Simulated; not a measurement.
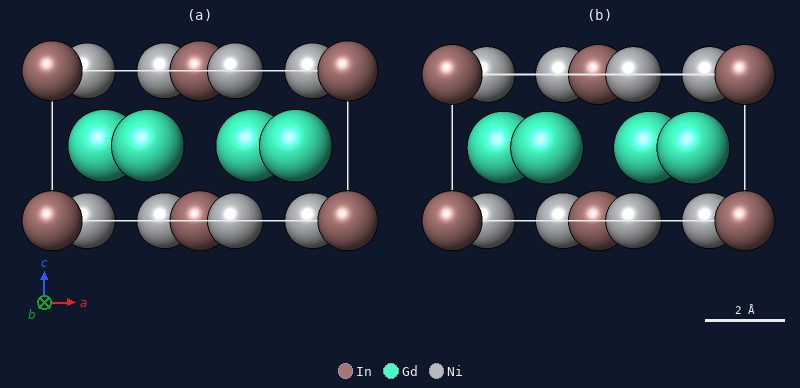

The structure of a crystal of Gd$_{2}$InNi$_{2}$ (set up in P4/mbm) before (left) and after (right) a relaxation, at one scale.

A spheres-only model of the cell of the calculation, seen along the b axis.

Method: DFT PBE, scalar-relativistic, plane waves, PAW. Set-up: plane-wave cutoff 420 eV; k-point mesh 4 × 4 × 8; occupations gaussian; smearing width 0.05 eV; collinear spin; cell and atoms relaxed; force threshold 0.01 eV/Å; at most 50 steps.

Q: What changed between the two?

A: The largest moves relative to the cell, 0.006 Å, are those of Gd atoms. Largest moves by element: Gd 0.006 Å, Ni 0.004 Å. In stays in place. Cell: a = b 7.522 → 7.445 Å (−1.0 %), c 3.813 → 3.719 Å (−2.5 %). Volume −4.5 %. Near-neighbour distances that change, for instance: Gd–Ni 2.961 → 2.911 Å, Gd–In 3.365 → 3.316 Å, Gd–Ni 2.891 → 2.844 Å, In–Ni 3.001 → 2.968 Å. The space group stays P4/mbm (No. 127). After 3 accepted moves (4 points after the start) the energy has fallen by 10.4 meV per atom. Largest force component: 0.05 eV/Å at the start, 0.0028 eV/Å at the end. The pressure goes from −3.24 to −0.01 GPa. The SCF was repeated once at an unchanged geometry on a basis and grid sized afresh for the cell, which shifted the energy by 0.2 meV per atom at most.

Run time: the PBE cell relaxation behind this (10 atoms in its input) took 2 min of wall time on 8 threads of Arm Neoverse V2, with a peak memory of 2.1 GiB. Launch command: `dft run input.yaml --threads 8 --pin off --max-ram 14336MiB --backend cpu --events-out ev --progress --plain --runs-dir out`. The host was shared with other jobs. The program was a development build.
